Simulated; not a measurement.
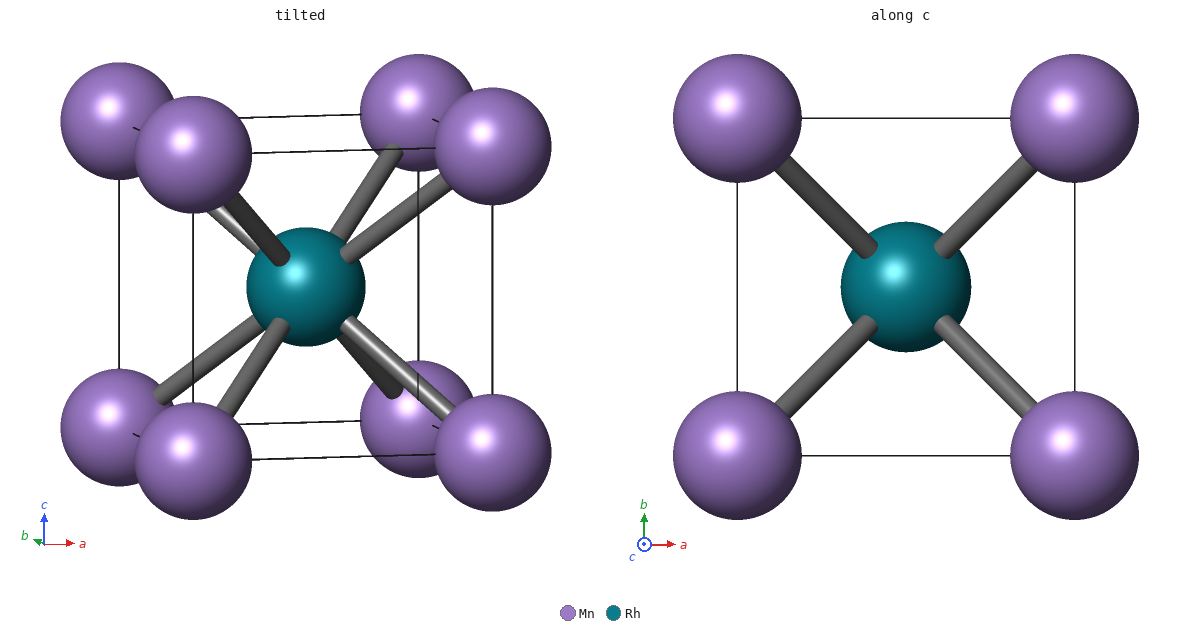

Ball-and-stick representation of a periodic structure, projected slightly off an axis and along the c axis. The lines enclose the conventional unit cell; boundary atoms appear with their images.

Give a description of the structure.

- Chemical formula MnRh.
- It is primitive cubic, space group Pm-3m (No. 221).
- In terms of structure types, this is caesium chloride (CsCl, B2) type.
- Content of the cell: 1 Mn, 1 Rh (Z = 1).
- The neighbours of Mn are eight Rh in a cubic arrangement. About every Rh there are eight Mn in a cubic arrangement. Some metal-metal contacts may not be counted.
- The bonds build a three-dimensional framework.

The structure comes from a structure as deposited in the Crystallography Open Database. Earlier steps of the study may have refined or changed the cell and positions. It was run through an electronic-structure code as a DFT input.

Cost: the run behind this (4 atoms in its input) needed 1.7 min on 2 threads of Arm Neoverse V1, with a peak memory of 0.94 GiB. The host was shared with other jobs. The program was a development build.
